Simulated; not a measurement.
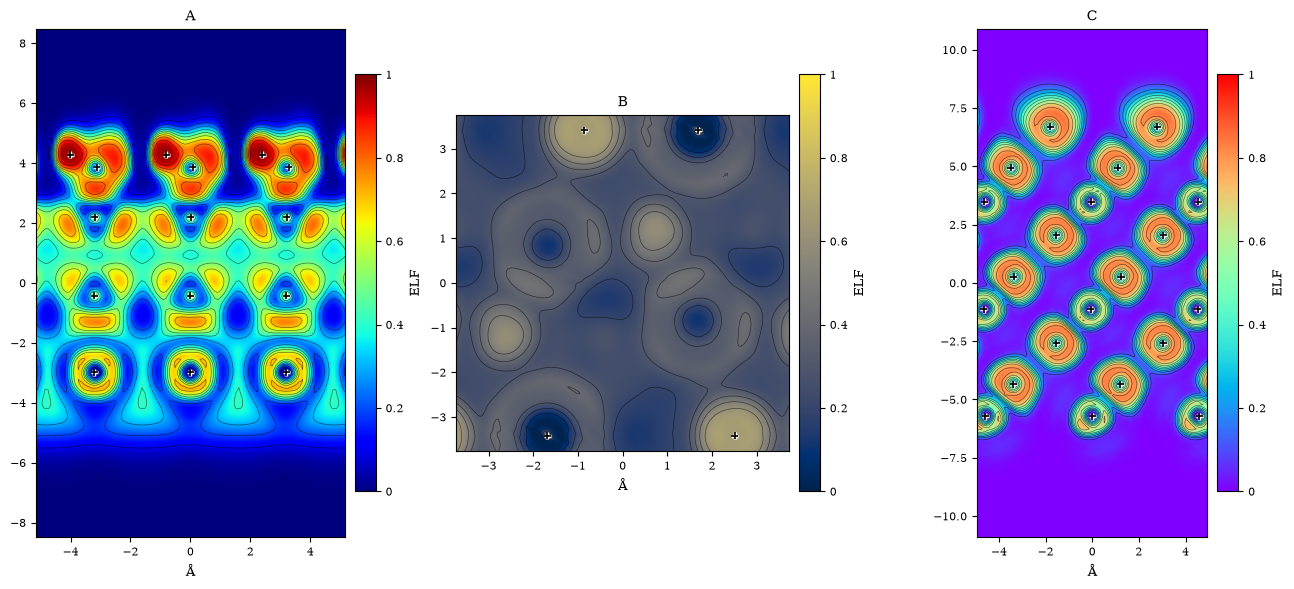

The ELF of 3 systems, each on a plane through atoms (crosses mark nuclei in the plane).

The calculation used DFT PBEsol, scalar-relativistic, plane waves, PAW.

System 1: GePt$_{2}$, the (101) plane of the conventional cell. Space group P-62m; a cell that goes back to a database of computed crystals (as listed there, or changed since), not necessarily the ambient phase; computed pressure about −3 GPa in this cell.

```
CELL_PARAMETERS angstrom
6.74399 0.00000 0.00000
-3.37199 5.84046 0.00000
0.00000 0.00000 3.54096
ATOMIC_POSITIONS crystal
Ge 0.66667 0.33333 0.00000
Ge 0.33333 0.66667 0.00000
Ge 0.00000 0.00000 0.50000
Pt 0.62217 0.00000 0.50000
Pt 0.37783 0.37783 0.50000
Pt 0.00000 0.62217 0.50000
Pt 0.00000 0.28294 0.00000
Pt 0.71706 0.71706 0.00000
Pt 0.28294 0.00000 0.00000
```

System 2: TiO$_{2}$ (slab), the (100) plane of the calculation cell, a cut from vacuum to vacuum. Computed without spin polarisation.

```cif
data_structure
_symmetry_space_group_name_H-M 'P 1'
_symmetry_Int_Tables_number 1
_cell_length_a 2.9390
_cell_length_b 4.5912
_cell_length_c 28.2739
_cell_angle_alpha 90.000
_cell_angle_beta 90.000
_cell_angle_gamma 90.000
_cell_volume 381.52
loop_
_atom_site_label
_atom_site_type_symbol
_atom_site_fract_x
_atom_site_fract_y
_atom_site_fract_z
_atom_site_occupancy
O1 O 0.50000 0.14218 0.26300 1
Ti1 Ti 0.00000 0.03555 0.29770 1
O2 O 0.50000 0.77571 0.32558 1
O3 O 0.00000 0.29631 0.34641 1
Ti2 Ti 0.50000 0.52605 0.37682 1
O4 O 0.00000 0.69976 0.40865 1
O5 O 0.50000 0.19741 0.42772 1
Ti3 Ti 0.00000 0.02287 0.45985 1
O6 O 0.50000 0.80418 0.49076 1
O7 O 0.00000 0.30418 0.50924 1
Ti4 Ti 0.50000 0.52287 0.54015 1
O8 O 0.00000 0.69741 0.57228 1
O9 O 0.50000 0.19976 0.59135 1
Ti5 Ti 0.00000 0.02605 0.62318 1
O10 O 0.50000 0.79631 0.65359 1
O11 O 0.00000 0.27571 0.67442 1
Ti6 Ti 0.50000 0.53555 0.70230 1
O12 O 0.00000 0.64218 0.73700 1
```

System 3: Si$_{4}$HW$_{2}$O (slab), the (100) plane of the calculation cell, a cut from vacuum to vacuum. Relaxed with some atoms or directions held in place (force components of up to 0.4 eV/Å remain); computed without spin polarisation.

```yaml
crystal:
  lattice:
    - [3.20250, 0.00000, 0.00000]
    - [0.00000, 3.20250, 0.00000]
    - [0.00000, 0.00000, 26.37489]
  atoms:
    - { symbol: Si, position: [0.00000, 0.00000, 0.32228] }
    - { symbol: W, position: [0.50000, 0.50000, 0.37132] }
    - { symbol: Si, position: [0.00000, 0.00000, 0.42036] }
    - { symbol: Si, position: [0.49994, 0.50016, 0.46871] }
    - { symbol: W, position: [0.99987, 0.00005, 0.51776] }
    - { symbol: Si, position: [0.50006, 0.50238, 0.56786] }
    - { symbol: O, position: [0.49993, 0.52296, 0.63098] }
    - { symbol: H, position: [0.49222, 0.24735, 0.64702] }
```

> Match each panel to its system.

Panel A is system 3, Si$_{4}$HW$_{2}$O: the plane holds W, Si, O and H. O–H (0.98 Å): the ELF climbs to about 1 towards the hydrogen, as it does in any bond to H: a covalent bond by its length. Panel B is system 1, GePt$_{2}$: the plane holds Ge and Pt. Ge–Pt (2.55 Å): the ELF is about 0.40 at the midpoint. Panel C is system 2, TiO$_{2}$: the plane holds Ti and O. Ti–O (1.82 Å): the ELF peaks at about 0.80 in the valence shell of O, 0.6 Å from its nucleus, and is about 0.25 at the midpoint (no shared electron pair shows on this line).

Time and hardware: 3 timed runs behind this (PBEsol relaxation; inputs of 8 to 18 atoms) took 68 s to 7.3 min of wall time each, on 2 threads of Arm Neoverse V1 or Arm Neoverse V2. Launch command: `dft run input.yaml --threads 2 --pin off --max-ram 5120MiB --backend cpu --events-out ev --progress --plain --runs-dir out`. The hosts were shared, so the times are rough. The program was a development build.
